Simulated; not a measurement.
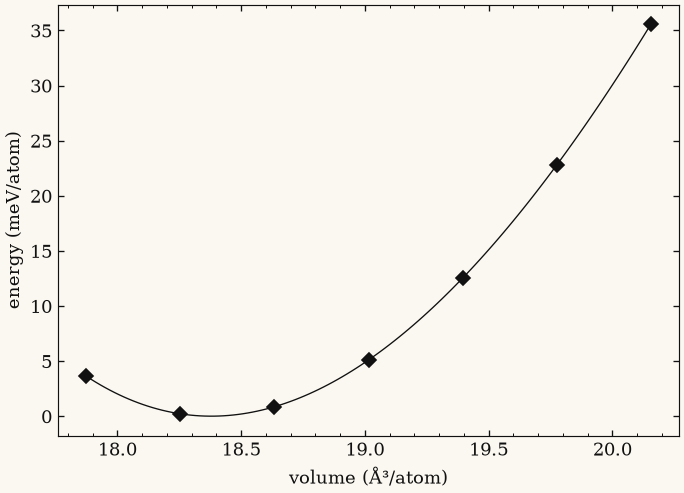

The plot gives the computed energy against volume for Ge, space group Imma (No. 74).

Structure:
```cif
data_structure
_symmetry_space_group_name_H-M 'P 1'
_symmetry_Int_Tables_number 1
_cell_length_a 3.9143
_cell_length_b 3.9143
_cell_length_c 3.9143
_cell_angle_alpha 100.767
_cell_angle_beta 94.744
_cell_angle_gamma 136.925
_cell_volume 38.03
loop_
_atom_site_label
_atom_site_type_symbol
_atom_site_fract_x
_atom_site_fract_y
_atom_site_fract_z
_atom_site_occupancy
Ge1 Ge 0.31406 0.06406 0.25000 1
Ge2 Ge 0.68594 0.93594 0.75000 1
```

How it was computed, with an electronic-structure code: plane-wave DFT, no spin polarisation; energies at scaled volumes of the given cell, shape and fractions fixed, counted from the fit's minimum, third-order Birch-Murnaghan fit. Level: PBEsol.

| setting | value |
| --- | --- |
| k mesh | 11×11×11 |
| occupations | Fermi–Dirac |
| smearing width | 0.05 eV |
| potentials | built-in PAW |
| wave cutoff | 420 eV |
| density cutoff | 1680 eV |

This calculation gives: equilibrium volume 18.38 Å³/atom and bulk modulus 79.4 GPa.

Now the level changes from PBEsol to HSE06. The second calculation uses k mesh 6×6×6. What happens?

The equilibrium volume rises from 18.38 to 18.81 Å³/atom (+2.3 %) and the bulk modulus falls from 79.4 to 76.1 GPa (−4.2 %).

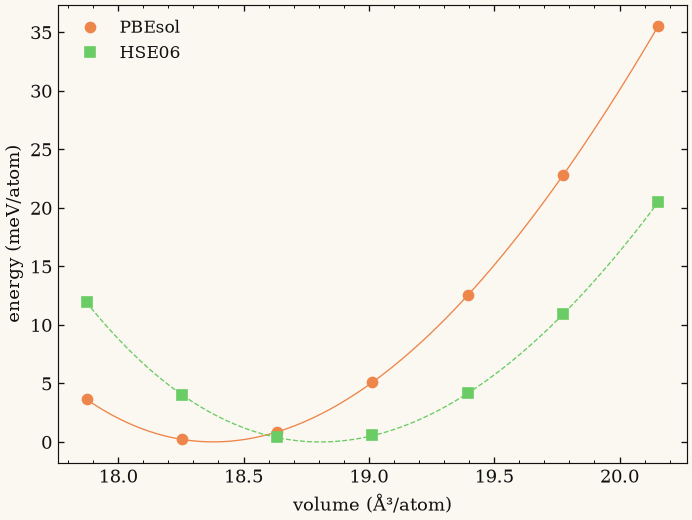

The two results together.

For PBEsol, limits of the calculation: the atomic fractions, and in a volume scan the shape, are frozen while scaling, which makes layered, chain and framework solids too stiff.

For HSE06, limits of the calculation: coarse k mesh; the atomic fractions, and in a volume scan the shape, are frozen while scaling, which makes layered, chain and framework solids too stiff.

V0 and the bulk modulus come from third-order Birch–Murnaghan fits.

Wall time of the runs with 2 atoms in the input: PBEsol single point (7 runs), 1.1 to 1.6 s each on 2 threads; PBEsol equation of state, 8.8 s on 2 threads; HSE06 single point (7 runs), 16 to 22 s each on one NVIDIA H100 GPU, with 2 threads; HSE06 equation of state, 2.2 min on 2 threads. They ran on 2 threads of AMD EPYC 7R13 (Zen 3) or AMD EPYC 9R45 (Zen 5), plus one NVIDIA H100 GPU for 7 of the runs. This isn't a like-for-like benchmark. The hosts were shared, so the times are rough. The program was a development build.
